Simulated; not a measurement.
Input

```
crystal:
  lattice:
    - [-4.0416538598, -7.0003498317, 6.6411715139]
    - [8.0833077195, 0.0, 6.6411715139]
    - [-4.0416538598, 7.0003498317, 6.6411715139]
  atoms:
    - { symbol: Al, position: [0.5031388744, 0.1672204421, 0.3337391315] }
    - { symbol: Al, position: [0.3371945873, 0.0014509278, 0.6654341865] }
    - { symbol: Al, position: [0.6654341865, 0.3371945873, 0.0014509278] }
    - { symbol: Al, position: [0.3337391315, 0.5031388744, 0.1672204421] }
    - { symbol: Al, position: [0.6681825282, 0.8347168771, 0.4987413658] }
    - { symbol: Al, position: [0.842032649, 0.0018175287, 0.1616635466] }
    - { symbol: Al, position: [0.1672204421, 0.3337391315, 0.5031388744] }
    - { symbol: Al, position: [0.4987413658, 0.6681825282, 0.8347168771] }
    - { symbol: Al, position: [0.0018175287, 0.1616635466, 0.842032649] }
    - { symbol: Al, position: [0.0014509278, 0.6654341865, 0.3371945873] }
    - { symbol: Al, position: [0.8347168771, 0.4987413658, 0.6681825282] }
    - { symbol: Al, position: [0.1616635466, 0.842032649, 0.0018175287] }
    - { symbol: Al, position: [0.6676655599, 0.5009932828, 0.3346021209] }
    - { symbol: Al, position: [0.5009932828, 0.3346021209, 0.6676655599] }
    - { symbol: Al, position: [0.8327332178, 0.666298214, -0.0008415173] }
    - { symbol: Al, position: [0.502349629, 0.8353094015, 0.1683854606] }
    - { symbol: Al, position: [0.8353094015, 0.1683854606, 0.502349629] }
    - { symbol: Al, position: [0.0020461871, 0.3343512537, 0.1683332781] }
    - { symbol: Al, position: [0.3346021209, 0.6676655599, 0.5009932828] }
    - { symbol: Al, position: [0.666298214, -0.0008415173, 0.8327332178] }
    - { symbol: Al, position: [0.1683854606, 0.502349629, 0.8353094015] }
    - { symbol: Al, position: [0.1683332781, 0.0020461871, 0.3343512537] }
    - { symbol: Al, position: [-0.0008415173, 0.8327332178, 0.666298214] }
    - { symbol: Al, position: [0.3343512537, 0.1683332781, 0.0020461871] }
    - { symbol: As, position: [0.6265660441, 0.2925594453, 0.4596455464] }
    - { symbol: As, position: [0.4586754309, 0.1264132206, 0.7929485762] }
    - { symbol: As, position: [0.7929485762, 0.4586754309, 0.1264132206] }
    - { symbol: As, position: [0.4596455464, 0.6265660441, 0.2925594453] }
    - { symbol: As, position: [0.7920357451, 0.9590914133, 0.6249099898] }
    - { symbol: As, position: [0.9596716364, 0.1264413093, 0.2934295284] }
    - { symbol: As, position: [0.2925594453, 0.4596455464, 0.6265660441] }
    - { symbol: As, position: [0.6249099898, 0.7920357451, 0.9590914133] }
    - { symbol: As, position: [0.1264413093, 0.2934295284, 0.9596716364] }
    - { symbol: As, position: [0.1264132206, 0.7929485762, 0.4586754309] }
    - { symbol: As, position: [0.9590914133, 0.6249099898, 0.7920357451] }
    - { symbol: As, position: [0.2934295284, 0.9596716364, 0.1264413093] }
    - { symbol: As, position: [0.7924565052, 0.624924259, 0.4602315751] }
    - { symbol: As, position: [0.624924259, 0.4602315751, 0.7924565052] }
    - { symbol: As, position: [0.9575611213, 0.787213334, 0.1279262931] }
    - { symbol: As, position: [0.630427718, 0.9603828811, 0.289692282] }
    - { symbol: As, position: [0.9603828811, 0.289692282, 0.630427718] }
    - { symbol: As, position: [0.1266254669, 0.4584270662, 0.2939844948] }
    - { symbol: As, position: [0.4602315751, 0.7924565052, 0.624924259] }
    - { symbol: As, position: [0.787213334, 0.1279262931, 0.9575611213] }
    - { symbol: As, position: [0.289692282, 0.630427718, 0.9603828811] }
    - { symbol: As, position: [0.2939844948, 0.1266254669, 0.4584270662] }
    - { symbol: As, position: [0.1279262931, 0.9575611213, 0.787213334] }
    - { symbol: As, position: [0.4584270662, 0.2939844948, 0.1266254669] }
    - { symbol: H, position: [0.0177241939, 0.0177241939, 0.0177241939] }
  host:
    lattice:
      - [4.0416538598, 0.0, 0.0]
      - [-2.0208269299, 3.5001749159, 0.0]
      - [0.0, 0.0, 6.6411715139]
    atoms:
      - { symbol: Al, position: [0.3333333333, 0.6666666667, 0.0006951204] }
      - { symbol: Al, position: [0.6666666667, 0.3333333333, 0.5006951204] }
      - { symbol: As, position: [0.3333333333, 0.6666666667, 0.3753048796] }
      - { symbol: As, position: [0.6666666667, 0.3333333333, 0.8753048796] }
total_charge: -1
basis:
  ecutwfc: 420
  xc_grid: 2
kpoints:
  mp_grid: { grid: [2, 2, 2], shift: [0.5, 0.5, 0.5] }
hamiltonian:
  xc: pbe
scf:
  occupations: { method: gaussian, width: 0.01 }
output:
  forces: true
  stress: false
  eigenvalues: true
  charged_corrections:
    defect_position: [0.05952381, 0.05952381, 0.05952381]
    epsilon: [[11.2464, 0.0, 0.0], [0.0, 11.2464, 0.0], [0.0, 0.0, 12.0308]]
  write_density: true
  write_potential: true
  elf: true
  volumetric_format: npy
relax:
  adjacent_minimum: "off"
  f_tol: 0.025
  max_steps: 45
```

Command:

```sh
dft run input.yaml --threads 4 --pin off --max-ram 10240MiB --backend cpu --events-out ev --progress --plain --runs-dir out
```

The fields are those of the run's last geometry, not of the input's.

Level of theory: DFT PBE, scalar-relativistic, plane waves, PAW.

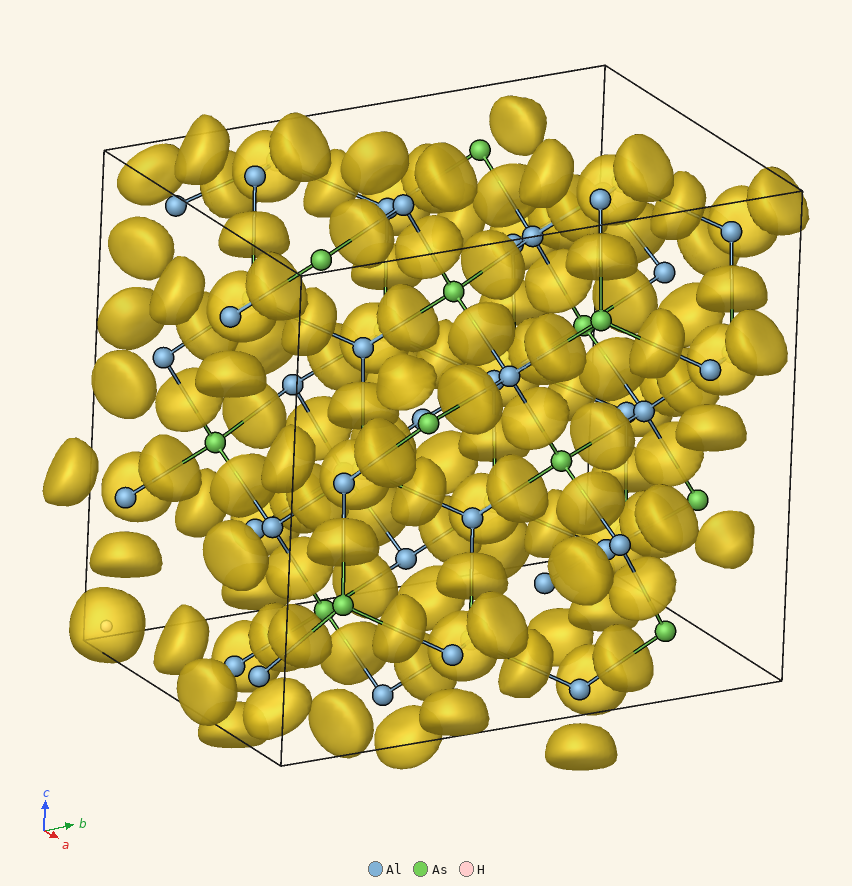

Al24As24H (cell charge −1, with a compensating background) (cell with a defect). Isosurface of the electron localisation function at 0.75 (yellow), seen slightly off an axis. Core shells and regions of very low density are left out. Sticks mark near contacts.

**What do the ELF domains correspond to?**

The ELF exceeds this value in 96 regions between bonded Al–As atoms (shared pairs) and one region around a hydrogen nucleus, counted in one cell of 49 atoms. Regions shared between cells count once.

Values along the shortest contacts:
Al–H (2.06 Å): the ELF climbs to about 1 towards the hydrogen. Al–As (2.45 Å): the ELF peaks at about 0.90 between the atoms: a covalent bond.

**Metal or insulator at this level of theory?**

It is gapped, with a Kohn–Sham gap of 2.0 eV on the k-point mesh, an upper bound to the gap of this method.

Time and hardware: the PBE relaxation behind this (49 atoms in its input) took 3.5 min on 4 threads of AMD EPYC 7R43 (Zen 3), with a peak memory of 3 GiB. The machine was shared, and the program was a development build.
